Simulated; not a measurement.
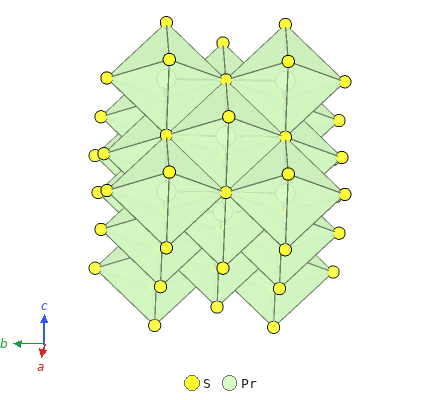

PrS (Fm-3m, No. 225): the geometry given to an electronic-structure calculation, possibly off equilibrium.

```cif
data_structure
_symmetry_space_group_name_H-M 'Fm-3m'
_symmetry_Int_Tables_number 225
_cell_length_a 5.7332
_cell_length_b 5.7332
_cell_length_c 5.7332
_cell_angle_alpha 90.000
_cell_angle_beta 90.000
_cell_angle_gamma 90.000
_cell_volume 188.45
loop_
_atom_site_label
_atom_site_type_symbol
_atom_site_symmetry_multiplicity
_atom_site_Wyckoff_symbol
_atom_site_fract_x
_atom_site_fract_y
_atom_site_fract_z
_atom_site_occupancy
S1 S 4 b 0.50000 0.00000 0.00000 1
Pr1 Pr 4 a 0.00000 0.00000 0.00000 1
```

**What will a HAADF-like image along [111] show? The image is simulated as a sum over atoms of Z^1.7, blurred by a 1.30 Å probe (no channelling). The probe carries 25 % of its weight in a tail 2.5 times as wide.**

The columns repeat on a hexagonal net with a repeat of 2.34 Å (plane group p6mm). All columns are alike (Pr + S). The shortest distance between visible columns is 2.34 Å in projection. Along the beam the structure repeats every 9.93 Å (by the cell; the image doesn't show it).

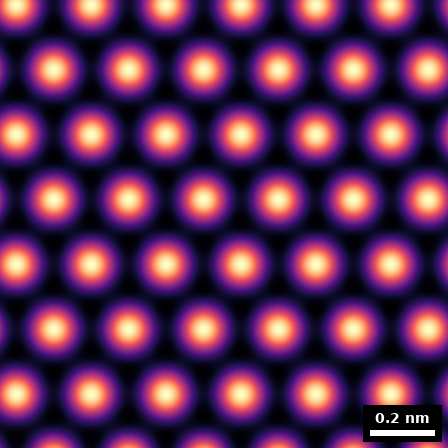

The simulated image.

Run time: the calculation behind this (4 atoms in its input) took 4 min of wall time on 2 threads (processor not recorded). The program was a development build.
